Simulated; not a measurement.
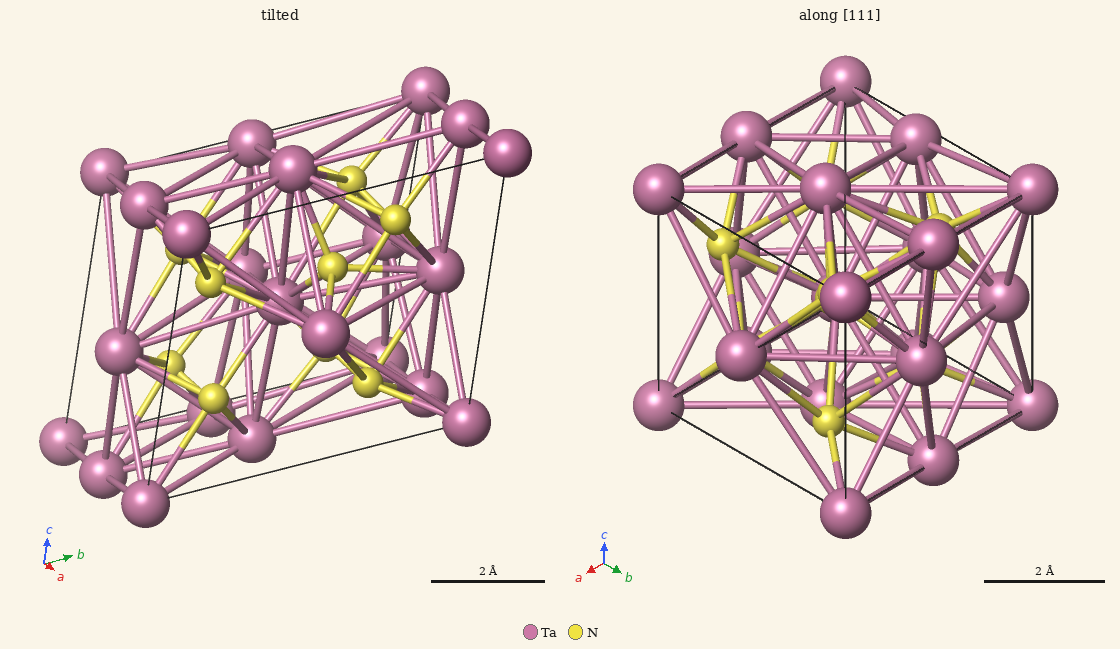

The figure gives a ball-and-stick picture of the atoms, viewed slightly off an axis and along [111]. The lines enclose the simulation cell; boundary atoms appear with their images. Cell: a = 6.247 Å, b = 6.247 Å, c = 6.247 Å, α = 60.00°, β = 60.00°, γ = 60.00°.

Give a description of the structure.

Its composition is Ta$_{8}$N$_{9}$. In the cell are 8 Ta, 9 N, which makes 1 formula unit.

The cell started as a structure as deposited in the Crystallography Open Database, repeated into a supercell with a point defect put in. Later steps of the study changed the cell or its atoms. The atoms were relaxed in a fixed cell with DFT PBE, scalar-relativistic, plane waves, PAW.

Run time: the PBE relaxation behind this (17 atoms in its input) needed 8.4 min (wall time) on 4 threads of Intel Xeon Platinum 8488C (Sapphire Rapids), with a peak memory of 1.2 GiB. The host was shared with other jobs. The program was a development build.
